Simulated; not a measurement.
System: BP, space group F-43m (No. 216).

Structure:
```yaml
crystal:
  lattice:
    - [4.53800, 0.00000, 0.00000]
    - [0.00000, -4.53800, 0.00000]
    - [0.00000, 0.00000, -4.53800]
  atoms:
    - { symbol: B, position: [0.00000, 0.50000, 0.50000] }
    - { symbol: B, position: [0.50000, 0.00000, 0.50000] }
    - { symbol: B, position: [0.50000, 0.50000, 0.00000] }
    - { symbol: B, position: [0.00000, 0.00000, 0.00000] }
    - { symbol: P, position: [0.75000, 0.75000, 0.75000] }
    - { symbol: P, position: [0.25000, 0.25000, 0.75000] }
    - { symbol: P, position: [0.25000, 0.75000, 0.25000] }
    - { symbol: P, position: [0.75000, 0.25000, 0.25000] }
```

How it was computed, with an electronic-structure code: one atom of a crystal moved along a line, all else fixed, by plane-wave density functional theory with PAW datasets, free energies less that of the undisturbed cell; scalar-relativistic. Level: PBEsol, no spin polarisation.

wave cutoff 420 eV; k mesh 6×6×6; occupations Gaussian; smearing width 0.05 eV; k shift (0, 0, 0) (mesh steps); start as given; moved atom 5; direction (0.5774, 0.5774, 0.5774) (Cartesian unit vector).

Predict the energy change and force along the direction (sum over moved atoms) against displacement. The displacement takes the values −0.3000, −0.2250, −0.1500, −0.0750, 0.0000, 0.0750, 0.1500, 0.2250, 0.2625, 0.3000 Å.

The energy rises on both sides of the starting structure, which is therefore a minimum along this path. The energy change is 0.78 eV/cell at displacement −0.3000 Å and 1.30 eV/cell at 0.3000 Å; the lowest computed point is at displacement 0.0000 Å (0.00 eV/cell), in a single well. The force along the direction (sum over moved atoms) falls from 4.5 eV/Å at displacement −0.3000 Å to −10.0 eV/Å at 0.3000 Å, and changes sign near 0.000 Å. The harmonic force constant k (E = k x²/2 near the start) is 22.2 eV/Å².

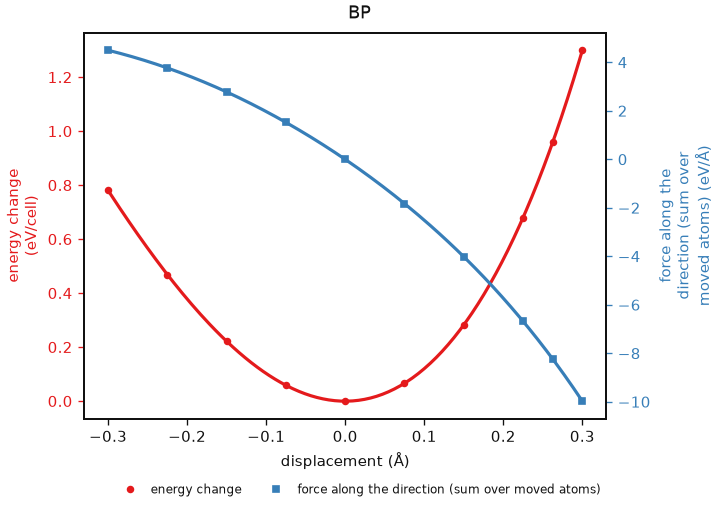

Note: reference crystal is not relaxed.

Run times: 10 of the runs behind this (PBEsol single point; inputs of 8 atoms) needed 4.6 to 7.7 s of wall time each (median 5.7 s), on 2 threads (processor not recorded). Launch command: `dft run input.yaml --threads 2 --pin off --max-ram 2560MiB --backend cpu --events-out ev --progress --plain --runs-dir out`. The program was a development build.
